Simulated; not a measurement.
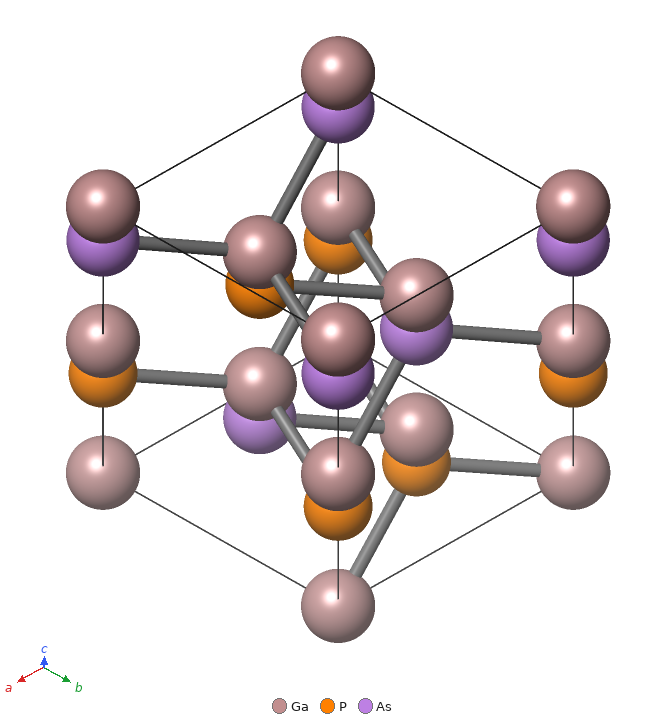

Ball-and-stick drawing of the structure, looking along [111]. The wireframe shows the conventional unit cell.

Edges and angles: a = 3.930 Å, b = 3.930 Å, c = 19.839 Å, α = 90.00°, β = 90.00°, γ = 120.00°.

The composition is Ga2AsP.

Q: Which of the Bravais lattices applies?

A: Rhombohedral (trigonal R) lattice; the crystal system is trigonal.

Q: What is P bonded to?

A: Each P has four Ga in a tetrahedral arrangement at about 2.4 Å.

Q: Which atoms are bonded to As?

A: Four Ga in a tetrahedral arrangement at about 2.4 to 2.5 Å.

Q: How far does the bonding extend?

A: The bonds build a three-dimensional framework.

Source of the structure: a structure listed in the Materials Project. Earlier steps of the study, as a rule a relaxation of our own, may have changed the cell and positions, so they can lie some per cent off the listed ones. An electronic-structure calculation with the program was run on it.

Cost: the run behind this (12 atoms in its input, 3 SCF iterations) took 2.3 min on one thread of AMD EPYC 9R45 (Zen 5), with a peak memory of 1.4 GiB. The host was shared, and the program was a development build.
